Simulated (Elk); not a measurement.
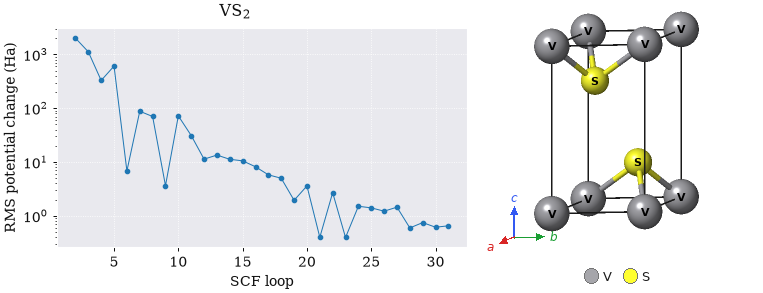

Beside the plot: the structure in its conventional cell.

The plot shows the SCF loops of a calculation: RMS potential change. The target for the potential change is 10⁻⁶ Ha, and the program also tests an averaged energy change.

Program: Elk.

```
tasks
  0
  21
  10

xctype
  100 208 12

rgkmax
  8.0

gmaxvr
  16.0

lmaxapw
  10

lmaxo
  7

lmaxi
  3

nrmtscf
  2.0

nempty
  8

epspot
  1e-06

epsengy
  0.001

maxscl
  150

hmaxvr
  6.0

lradstp
  4

swidth
  0.003

reducebf
  0.5

spinpol
  .true.

tforce
  .false.

sppath
  './'

avec
  6.17877179923 0.00000000000 0.00000000000
  -3.08938589961 5.35097334231 0.00000000000
  0.00000000000 0.00000000000 11.21188072305

atoms
  2
  'V.in'
  1
  0.000000000000 0.000000000000 0.000000000000   0.000 0.000 0.500
  'S.in'
  2
  0.666666666667 0.333333333333 0.760623330000   0.000 0.000 0.000
  0.333333333333 0.666666666667 0.239376670000   0.000 0.000 0.000

ngridk
  12 12 6

wplot
  120 100 1
  -0.55 0.3

plot1d
  9 30
  0.0000000000 0.0000000000 0.0000000000
  0.5000000000 -0.0000000000 0.0000000000
  0.3333333333 0.3333333333 0.0000000000
  0.0000000000 0.0000000000 0.0000000000
  0.0000000000 0.0000000000 0.5000000000
  0.5000000000 -0.0000000000 0.5000000000
  0.3333333333 0.3333333333 0.5000000000
  0.0000000000 0.0000000000 0.5000000000
  0.5000000000 -0.0000000000 0.5000000000
```

Did the calculation converge?

It did not finish: the time limit cut it off after 31 loops. The potential change comes down slowly and unevenly, and has reached only 0.7 when the run stops.

Run time: the Elk run behind this (3 atoms in its input) was stopped at its time limit after 19 min of wall time on one thread (processor not recorded).
